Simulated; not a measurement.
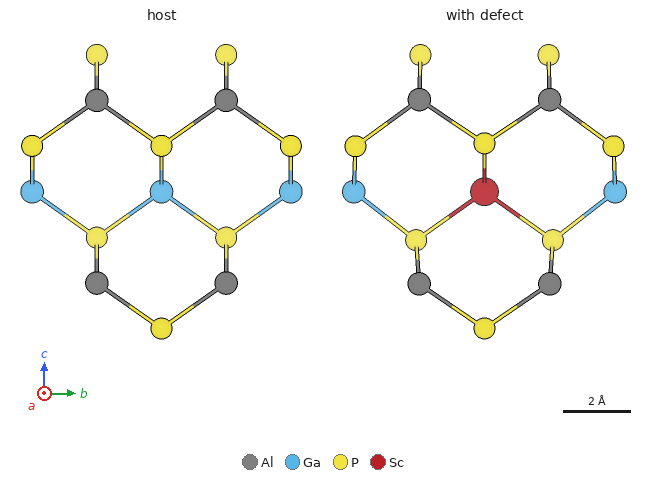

Left: perfect AlGaP2. Right: the same region with one point defect, after relaxing the atoms in a supercell of 32 sites. A ball-and-stick model of the atoms within 4.6 Å of one point, in a slice 4.2 Å thick across the line of sight, seen along the a axis.

Computed with DFT PBE, scalar-relativistic, plane waves, PAW. Settings: plane-wave cutoff 420 eV; k-point mesh 3 × 3 × 3; occupations gaussian; smearing width 0.01 eV; no spin polarisation. The cell is small and the k-mesh coarse, so the numbers are rough. The axes drawn are those of the host's conventional cell.

**What kind of defect was made?**

A gallium atom is replaced by scandium.

The charge state of the cell is 0.

**How does the lattice respond?**

In the host the Ga atom has 4 P at 2.39 Å; the Sc atom ends with 4 P at 2.52 Å. Of the host's atoms, a phosphorus atom moves furthest from its site, by 0.13 Å. Relaxing the atoms from the host's sites lowers the energy by 0.44 eV. At a tolerance of 0.02 Å the relaxed supercell has space group I-42m.

Wall time of the runs with 32 atoms in the input, where recorded: PBE single point, 26 s on 4 threads of Arm Neoverse V1; PBE relaxation, 55 s on 4 threads of Intel Xeon Platinum 8259CL (Skylake/Cascade Lake). This isn't a like-for-like benchmark. The machines were shared, so the times are rough. The program was a development build.
